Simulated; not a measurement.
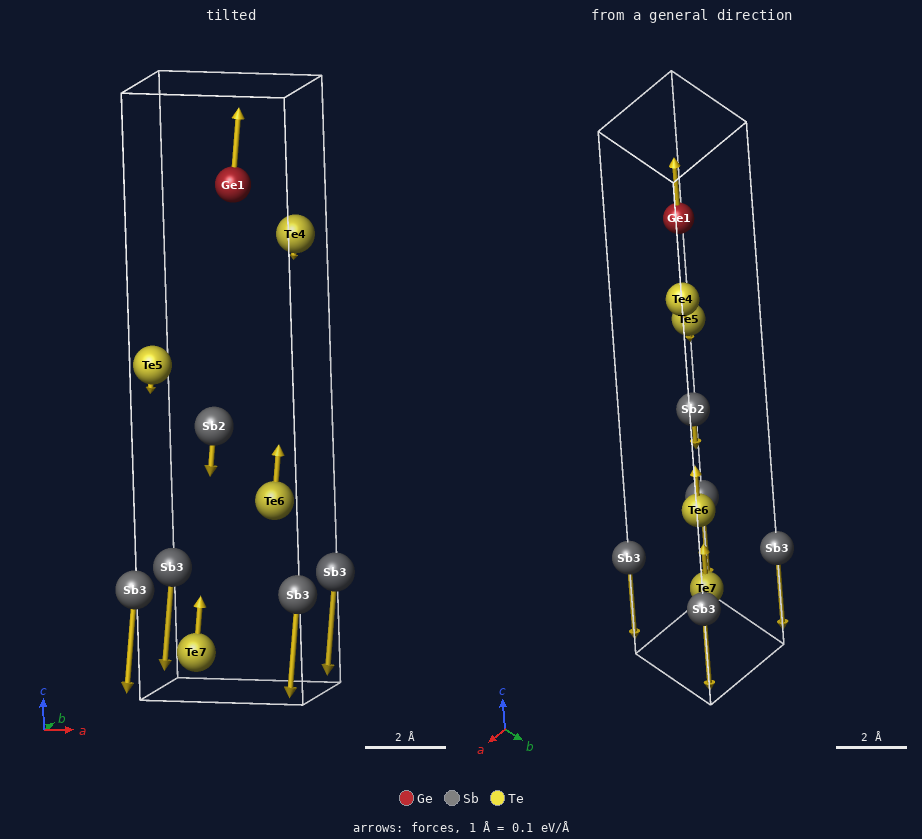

The crystal in a spheres-only representation, seen slightly off an axis and from a general direction. Lines trace the edges of the simulation cell. The arrows are the computed forces on the atoms.

System: GeSb$_{2}$Te$_{4}$. Theory: DFT PBE, scalar-relativistic, plane waves, PAW. Numerical settings: 420 eV cutoff, 9×9×3 k-mesh, Gaussian smearing of 0.03 eV, no spin polarisation.

Question: Is this an equilibrium geometry?

Answer: No. The atoms still feel forces of up to about 0.22 eV/Å, far above a usual threshold of 0.01 to 0.03 eV/Å.

Question: Which atom carries the strongest force?

Answer: Sb3, about 0.22 eV/Å.

The structure was taken from a structure listed in the Materials Project. The crystal was then opened or pressed together across a cut. It was run through an electronic-structure code as a DFT input.

Run time: the PBE single point behind this (7 atoms in its input) needed 24 s (wall time) on 2 threads of Intel Xeon 6975P-C (Granite Rapids), with a peak memory of 1.1 GiB. The host was shared with other jobs. The program was a development build.
